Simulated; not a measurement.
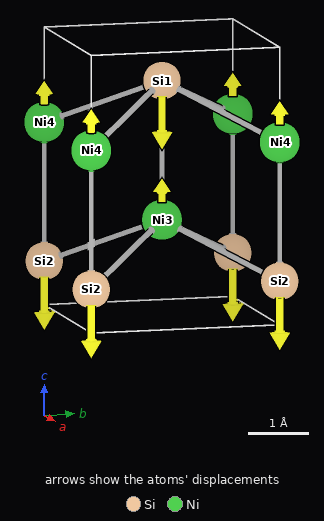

One vibrational mode of a crystal of SiNi at the zone centre. The yellow arrows give the relative displacements of the atoms. A ball-and-stick model of the cell of the calculation, seen slightly off an axis.

Level of theory: DFT PBE, scalar-relativistic, plane waves, PAW. Set-up: plane-wave cutoff 420 eV; k-point mesh 14 × 12 × 10; occupations fermi dirac; smearing width 0.15 eV; no spin polarisation.

The frequencies depend somewhat on the k-mesh and the smearing.

> Give the symmetry, activity and frequency of this mode.

This is the B₁u mode at 11.0 THz, optical level 8 of 9, counted from below, infrared-active by symmetry. The Si sublattice moves against the Ni sublattice, along c; it stretches short Ni–Si bonds (2.35 Å); the kinetic energy is shared as Si 68 %, Ni 32 %. In this calculation the crystal has no gap, so free carriers would screen its infrared response.

Limits of the set-up: an element that often carries a moment was run without spin polarisation.

A run of the PBE phonon calculation behind this took 2.3 min of wall time on 2 threads of Arm Neoverse V1, with a peak memory of 1.6 GiB. The command was `dft run input.yaml --threads 2 --pin off --max-ram 7168MiB --backend cpu --events-out ev --progress --plain --runs-dir out`. The host was shared, and the program was a development build.
